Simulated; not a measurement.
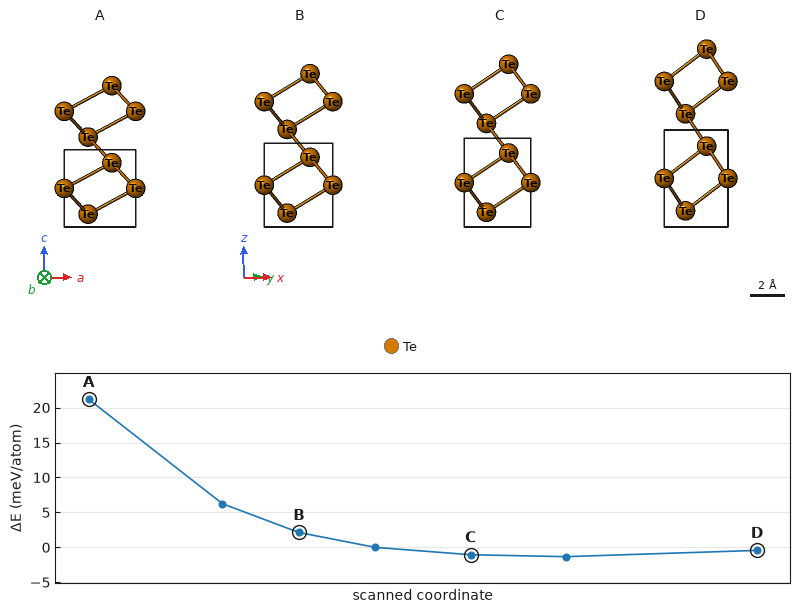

Frames of a one-coordinate scan of solid Te (R-3m). x, y and z are the Cartesian axes of the input. Style: ball-and-stick. Shown: the conventional cell (3 times the calculation's cell), repeated 1 × 2 × 2 with one cell outlined, along the b axis. Lengths and directions refer to the drawn axes.

All numbers below come from DFT PBEsol, scalar-relativistic, plane waves, PAW. (plane-wave cutoff 420 eV; k-point mesh 18 × 18 × 18; occupations gaussian; smearing width 0.15 eV; no spin polarisation). Energies (free energies at the smearing named) are counted from the cell as listed in its source, which wasn't relaxed.

**What is being scanned?**

The ratio of the cell's length along z to its lengths across, counted as 1 for the reference, is changed at fixed volume (a c/a path), with the atoms kept at their fractional coordinates. In the frames the relative ratio is 0.85 (A), 0.96 (B), 1.05 (C), 1.20 (D). Of the computed points the lowest is at the relative ratio 1.10, −1.3 meV/atom. At the ends of the scan the energy is 21.2 meV/atom (0.85) and −0.4 meV/atom (1.20). The distortion keeps the space group R-3m. At the relative ratio 1.20 the cell of the drawing goes a 4.612 → 4.340 Å, b 4.612 → 4.340 Å, c 5.073 → 5.728 Å.

Run times: 7 of the runs behind this (PBEsol single point) needed 7 to 7.3 s of wall time each (median 7 s), on one thread (processor not recorded). The program was a development build.
